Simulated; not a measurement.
## Ga: 6 runs along one coordinate

System: Ga (P2₁/m, 2 atoms in the cell).
Method: Kohn-Sham DFT of a periodic cell, PBE0, built-in PAW, no spin polarisation.

The 6 runs differ only in the geometry, by an even scaling of the cell at fixed fractional positions. The structure derives from a Materials Project entry.

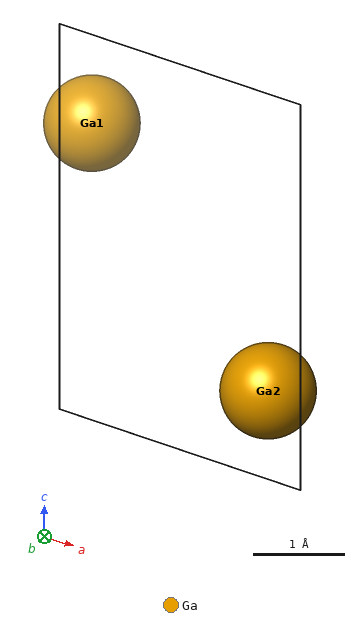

Figure 1. The structure of run 4 (ball-and-stick view of the cell of the calculation, along the b axis; atoms are numbered from 1 in the order of the input). An atom can appear more than once, as a periodic image.

## Input of run 4
```yaml
crystal:
  lattice:
    - [2.7968227674, 0.0, 0.0]
    - [0.0, 3.3033419319, 0.0]
    - [-1.3523282526, 0.0, 4.0166995966]
  atoms:
    - { symbol: Ga, position: [0.13459627, 0.75, 0.77016683] }
    - { symbol: Ga, position: [0.86540373, 0.25, 0.22983317] }
hamiltonian:
  xc: pbe0
  pseudopotentials: { kind: paw }
kpoints:
  mp_grid: { grid: [6, 6, 4] }
scf:
  occupations: { method: fermi_dirac, width: 0.05 }
output:
  forces: true
  stress: true
  eigenvalues: true
```

Lattice vectors (Å) and fractional positions of run 4:
```
   2.796823    0.000000    0.000000
   0.000000    3.303342    0.000000
  -1.352328    0.000000    4.016700
Ga  0.134596  0.750000  0.770167
Ga  0.865404  0.250000  0.229833
```

Run 5 differs from it as follows:
```diff
-    - [2.7968227674, 0.0, 0.0]
-    - [0.0, 3.3033419319, 0.0]
-    - [-1.3523282526, 0.0, 4.0166995966]
+    - [2.8149844631, 0.0, 0.0]
+    - [0.0, 3.3247928052, 0.0]
+    - [-1.3611098509, 0.0, 4.0427827924]
```

## Results, with one run withheld

```csv
run,volume per atom (Å³),"free energy per atom, from the lowest run given (meV)",pressure (GPa)
1,17.100,21.21,5.20
2,17.827,5.01,2.49
3,18.191,0.98,1.07
4,18.555,0.00,−0.19
5,18.919,?,?
6,19.283,6.73,−2.09
```

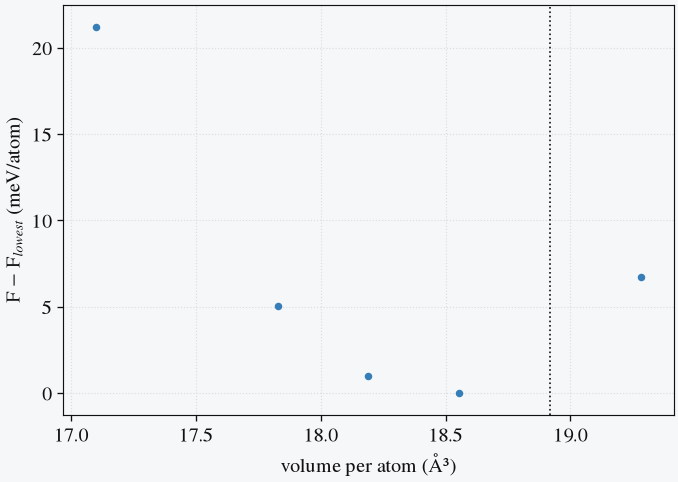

Figure 2. Free energy per atom of the runs given; the dotted line marks run 5.

Fit the runs given and predict run 5.

A cubic polynomial in V^(−2/3) (the Birch–Murnaghan form), fitted to the 5 runs given, misses them by at most 0.05 meV per atom. With x = V^(−2/3) − 0.14470 Å⁻², it reads F = 1.1935 + 1398.9 x + 3.7697e+05 x² − 8.1117e+06 x³ (meV per atom). At run 5 it gives 1.87 meV per atom, and the run itself gives 3.12. The slope of the fit gives a pressure −dF/dV of −1.49 GPa there, and the run prints −1.08 GPa. The two needn't agree exactly: the fit is approximate, and the printed stress carries an error of its own. The fit has its minimum at 18.503 Å³ per atom, where V d²F/dV² gives 66 GPa. Cell shape and fractional positions are held, so this is the stiffness under even scaling; the relaxed bulk modulus wasn't computed.

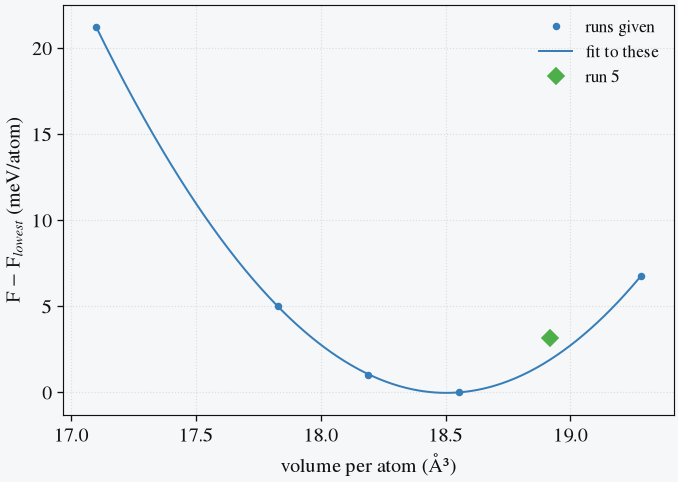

Figure 3. The fit and the withheld run.

## Output, shortened to warnings, some set-up lines, iterations and results (run 5)
```
Warning: output.stress: scf.convergence.dr2_threshold = 1e-7 eV (the SCF's general default) is looser than the 2e-10 eV advised for a printed stress (1e-10 eV for each atom of the cell: 2). What an SCF threshold leaves in a stress goes as its square root, and in the free energy as the threshold itself, and one threshold admits the most on a small cell: of the crystals measured, under no hybrid …
Warning: output.stress: scf.exx.energy_threshold = 1e-6 eV is looser than the 2e-8 eV advised for a stress under a hybrid functional (1e-8 eV for each atom of the cell: 2). Every SCF of the exchange loop can meet its threshold on dr2 while the loop round them stops early: no threshold on dr2 bounds what that leaves in the stress. Set scf.exx.energy_threshold to 2e-8 eV or tighter. The threshold …
Basis set: ecut = 420 eV, 739 PW (Γ), exchange–correlation on 40×48×60 points (8 copies of the dense FFT grid, shifted against one another)
Symmetry: 4 space group operations
k-points: 56 of 144
Initial density: superposition of atomic densities (neutral atoms: chi_scale 0, normalization atom), corrected by the library's trained network
[...]
SCF iter   1: F=—  HF=-7565.988367 eV  |F-HF|=—  |Δ(HF+E_count)|=         —  Δρ=1.23e-3  dr2=5.80e-4  ethr=1.77e-3  ⟨swp⟩=6.0  Hψ=3694  notcnv=0
SCF iter   2: F=—  HF=-7565.988567 eV  |F-HF|=—  |Δ(HF+E_count)|=   2.00e-4  Δρ=7.75e-4  dr2=2.66e-4  ethr=2.23e-6  ⟨swp⟩=4.0  Hψ=2408  notcnv=0
SCF iter   3: F=—  HF=-7565.988593 eV  |F-HF|=—  |Δ(HF+E_count)|=   2.62e-5  Δρ=2.77e-4  dr2=3.42e-5  ethr=1.02e-6  ⟨swp⟩=3.0  Hψ=1872  notcnv=0
SCF iter   4: F=—  HF=-7565.988570 eV  |F-HF|=—  |Δ(HF+E_count)|=   2.27e-5  Δρ=8.81e-5  dr2=2.21e-6  ethr=8.44e-9  ⟨swp⟩=2.1  Hψ=4230  notcnv=0
SCF iter   5: F=—  HF=-7565.988572 eV  |F-HF|=—  |Δ(HF+E_count)|=   1.45e-6  Δρ=2.71e-5  dr2=3.93e-7  ethr=8.44e-9  ⟨swp⟩=3.0  Hψ=1772  notcnv=0
[... 26 lines ...]
SCF iter  10: F=-7566.806394 eV  HF=-7566.806394 eV  |F-HF|=3.75e-10  |Δ(HF+E_count)|=   1.78e-9  Δρ=7.53e-7  dr2=5.08e-10  ethr=1.00e-12  ⟨swp⟩=4.1  Hψ=2558  notcnv=0
SCF 4 converged in 10 iterations: F = -7566.806394 eV  dr2 = 5.08e-10
SCF iter   1: F=—  HF=-7566.806394 eV  |F-HF|=—  |Δ(HF+E_count)|=         —  Δρ=1.14e-6  dr2=4.14e-10  ethr=1.52e-10  ⟨swp⟩=5.5  Hψ=2260  notcnv=0
SCF iter   2: F=-7566.806394 eV  HF=-7566.806394 eV  |F-HF|=3.82e-11  |Δ(HF+E_count)|=  3.57e-10  Δρ=5.79e-7  dr2=9.46e-11  ethr=1.35e-12  ⟨swp⟩=4.2  Hψ=2603  notcnv=0  …
SCF 5 converged in 2 iterations: F = -7566.806394 eV  dr2 = 9.46e-11
  Residual-converged pass: ⟨swp⟩=2.6  Hψ=1739  notcnv=0  max |occ|·‖R‖ = 2.5e-7 eV (tolerance 2.7e-7 eV)  dr2=9.62e-11  dr2_onsite=2.31e-11  max |Δocc| = 4.0e-15
hybrid outer 4: dexx = +4.407e-10 eV, tail = 2.41e-10 eV, Δε = 1.62e-4 eV (about 4.09e-5 eV left of the loop's levels), ΔF = 3.62e-4 eV/Å (tail 1.46e-4)
hybrid SCF converged: 4 outer / 23 inner (+8 warm-up), last move |dexx| = 4.41e-10 eV, tail = 2.41e-10 eV
Stability not checked: this state was not tested for a lower state beside it, because the functional holds exact exchange (a hybrid, or Hartree-Fock), whose exchange loop this test does not read (fock_operator; see scf.lower_state_search)
Free energy (F): -7566.806394 eV
Frozen-core exchange: fock
Harris-Foulkes:  -7566.806394 eV  (|F-HF|=3.82e-11)
Internal energy: -7566.804574 eV  (E = F + TS)
E sigma→0 (E₀):  -7566.805484 eV
Entropy (-TS):   -0.001821 eV (-0.910 meV/atom)
Fermi energy:    9.403416 eV
--- Per-component energies (eV) ---
  E_band       = -148.193056
  E_kinetic    = 227.934573
  E_local      = -3626.347438  (includes V_loc(G=0)·N_el)
  E_nonlocal   = 847.943326
  E_hartree    = 1708.772933
  E_xc         = -106.256190
  E_vxc        = -89.171298  (∫ρ·V_xc dr)
  E_exx        = -106.158774  (= α·E_x^exact, valence–valence)
  E_paw        = -3902.055903  (= ΣΔE_a)
  E_vpaw       = -713.780197  (= ΣTr[D̂ρ^β])
  E_aug_tail   = -0.000231  (compensation charges beyond the density's cutoff)
  E_ewald      = -2610.759579
  E_core_change = 0.122711  (= ΣΔE_core)
  E_smearing   = -0.001821  (= −TS)
  E_closure    = 0.000000  (closes the sum)
  Σ components = -7566.806394   (vs F -7566.806394, Δ=9.09e-13)
--- Forces (eV/Å), atoms counted from 1 ---
  atom   1  Ga    -0.02656527    -0.00000000    -0.02588351
  atom   2  Ga     0.02656527     0.00000000     0.02588351
  max |Σ_I F_I| component: 0.00e0 eV/Å
--- Stress (GPa, compression-positive) ---
        0.446012       0.000000       1.103992
        0.000000      -1.056293       0.000000
        1.103992       0.000000      -2.640967
  P = ⅓ Tr σ = -1.0837 GPa (-10.837 kbar)
```

Warnings of the run: the exchange loop's threshold is looser than advised for the stress; the SCF threshold is looser than advised for the printed stress.

Cost: 6 timed runs behind this (PBE0 single point; inputs of 2 atoms) took 47 to 60 s of wall time each (median 55 s), on one NVIDIA H100 GPU, with 2 threads of AMD EPYC 7R13 (Zen 3). The hosts were shared, and the program was a development build.
